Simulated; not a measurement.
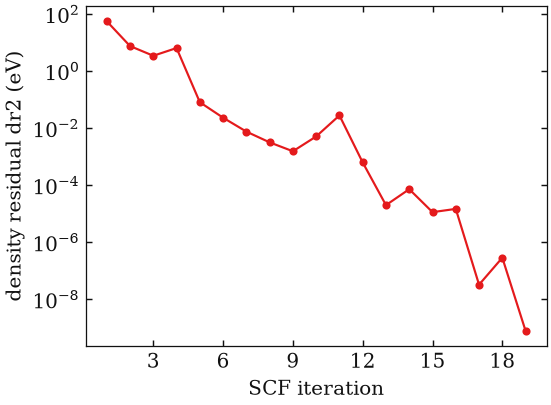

The plot shows the SCF iterations of a calculation: density residual dr2.

System: CoSbS (Pmn2_1, 6 atoms in the cell).
Method: DFT, PBEsol, PAW, plane waves, scalar-relativistic; cutoff 420 eV, 5×4×3 k-mesh, Fermi–Dirac smearing of 0.03 eV, non-collinear spins.

Q: Was self-consistency reached?

A: Converged, in 19 iterations. The residual falls unevenly and jumps up by a factor of two or more 4 times on the way down. The program keeps the magnetisation out of the quasi-Newton mixer until iteration 8 and then restarts the mixer with it. From the first spectrum the program read the system as a metal and chose the Kerker preconditioner.

Q: What is the residual at the start and at the end?

A: It starts near 60 and ends near 8 × 10⁻¹⁰ eV.

Run time: the run behind this (6 atoms in its input) took 13 s on 4 threads of Intel Xeon 6975P-C (Granite Rapids), with a peak memory of 0.98 GiB. The host was shared, and the program was a development build.
